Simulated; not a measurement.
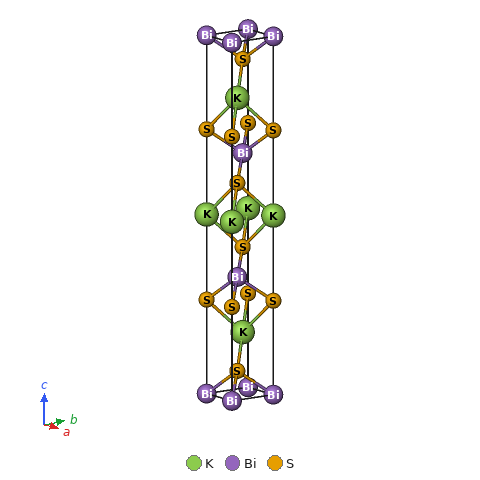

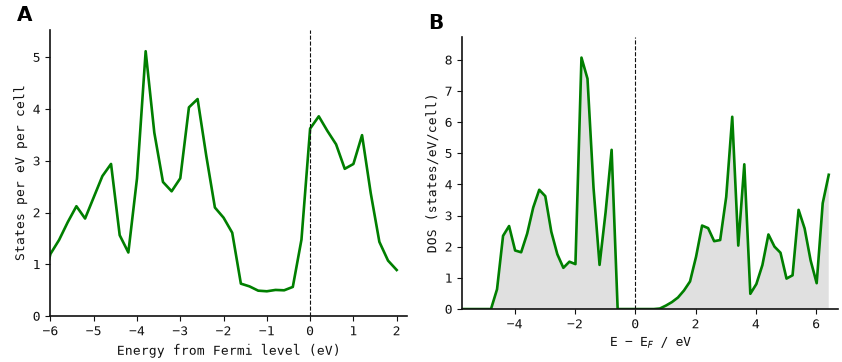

The first picture shows a structure, the second two computed total densities of states of different materials (energies from the Fermi level, put mid-gap where there is a gap). The structure was calculated with DFT, PBE, all-electron LAPW, scalar-relativistic, no spin polarisation.

Q: Which plot belongs to the structure shown?

A: B. The structure is KBiS$_{2}$, space group R-3m, 4 atoms in the cell, and the calculation gives a gap of 1.5 eV. The other plot: A is TaRu, space group Pm-3m, 2 atoms in the cell (PBE, metal).

Run times: of two timed runs behind this (inputs of 2 to 4 atoms), the shorter took 19 s of wall time and the longer 55 s, on one thread (processor not recorded). The program was a development build.
